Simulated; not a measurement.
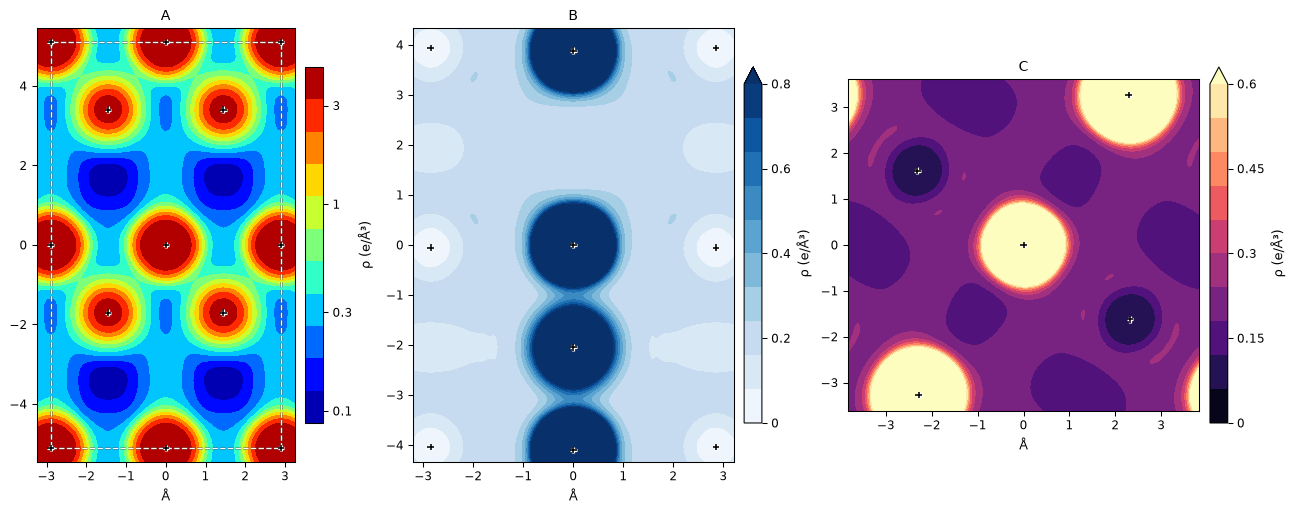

The valence charge density (pseudo) of 3 systems, each on a plane through atoms (crosses mark nuclei in the plane).

Computed with an electronic-structure code, DFT PBE, scalar-relativistic, plane waves, PAW.

System 1: TaN, the (011) plane of the calculation cell. Space group P-6m2.

```cif
data_structure
_symmetry_space_group_name_H-M 'P 1'
_symmetry_Int_Tables_number 1
_cell_length_a 5.7955
_cell_length_b 5.9004
_cell_length_c 5.9004
_cell_angle_alpha 120.000
_cell_angle_beta 90.000
_cell_angle_gamma 90.000
_cell_volume 174.74
loop_
_atom_site_label
_atom_site_type_symbol
_atom_site_fract_x
_atom_site_fract_y
_atom_site_fract_z
_atom_site_occupancy
Ta1 Ta 0.25000 0.16667 0.33333 1
Ta2 Ta 0.75000 0.16667 0.33333 1
Ta3 Ta 0.25000 0.66667 0.33333 1
Ta4 Ta 0.75000 0.66667 0.33333 1
Ta5 Ta 0.25000 0.16667 0.83333 1
Ta6 Ta 0.75000 0.16667 0.83333 1
Ta7 Ta 0.25000 0.66667 0.83333 1
Ta8 Ta 0.75000 0.66667 0.83333 1
N1 N 0.50000 0.00000 0.50000 1
N2 N 0.00000 0.00000 0.50000 1
N3 N 0.50000 0.50000 0.50000 1
N4 N 0.00000 0.50000 0.50000 1
N5 N 0.50000 0.00000 0.00000 1
N6 N 0.00000 0.00000 0.00000 1
N7 N 0.50000 0.50000 0.00000 1
N8 N 0.00000 0.50000 0.00000 1
```

System 2: HfTi7Al8 (cell with a defect), the (001) plane of the calculation cell. Computed without spin polarisation.

```
Hf Ti Al
1.0
     0.00000   -5.64328    4.07827
    -5.64328    0.00000   -4.07827
     5.64328    0.00000   -4.07827
Hf Ti Al
1 7 8
Direct
  0.25000 0.00000 0.75000
  0.75610 0.25305 0.00305
  0.25000 0.25305 0.49695
  0.25000 0.74695 0.00305
  0.75000 0.00000 0.25000
  0.75000 0.50000 0.75000
  0.25000 0.50000 0.25000
  0.74390 0.74695 0.49695
  0.99688 0.99822 0.00133
  0.50312 0.25133 0.25445
  0.99688 0.25133 0.74822
  0.99688 0.74867 0.24555
  0.50312 0.00178 0.49867
  0.50312 0.50445 0.00133
  0.99688 0.49555 0.49867
  0.50312 0.74867 0.75178
```

System 3: Ti4Al4O (distorted or defective cell), the (110) plane of the calculation cell. Computed without spin polarisation.

```
CELL_PARAMETERS angstrom
-5.64328 0.00000 0.00000
0.00000 5.64328 0.00000
2.82164 -2.82164 -4.07827
ATOMIC_POSITIONS crystal
Ti 0.00663 0.00663 0.50000
Ti 0.00663 0.49337 0.50000
Ti 0.49337 0.00663 0.50000
Ti 0.49337 0.49337 0.50000
Al 0.00000 0.50000 0.00000
Al 0.01229 0.01229 0.02458
Al 0.48771 0.48771 0.97542
Al 0.50000 0.00000 0.00000
O 0.75000 0.75000 0.50000
```

> Which map belongs to which system?

Panel A is system 1, TaN: the plane holds Ta and N. Ta–N (2.24 Å): ρ is about 0.53 e/Å³ halfway. Panel B is system 3, Ti4Al4O: the plane holds Ti, Al and O. Ti–O (2.05 Å): ρ is about 0.51 e/Å³ halfway. Panel C is system 2, HfTi7Al8: the plane holds Hf, Ti and Al. Ti–Al (2.83 Å): ρ at the midpoint is about 0.21 e/Å³.

Wall time of the runs: PBE single point (16 atoms), 9.4 s; PBE relaxation (2 runs, 9 to 16 atoms), 21 s to 1.8 min each. They ran on 4 threads of Intel Xeon at 2.7 GHz. Launch command: `dft run input.yaml --threads 4 --pin off --max-ram 10240MiB --backend cpu --events-out ev --progress --plain --runs-dir out`. The times give a sense of scale, and aren't a controlled comparison. The hosts were shared, and the program was a development build.
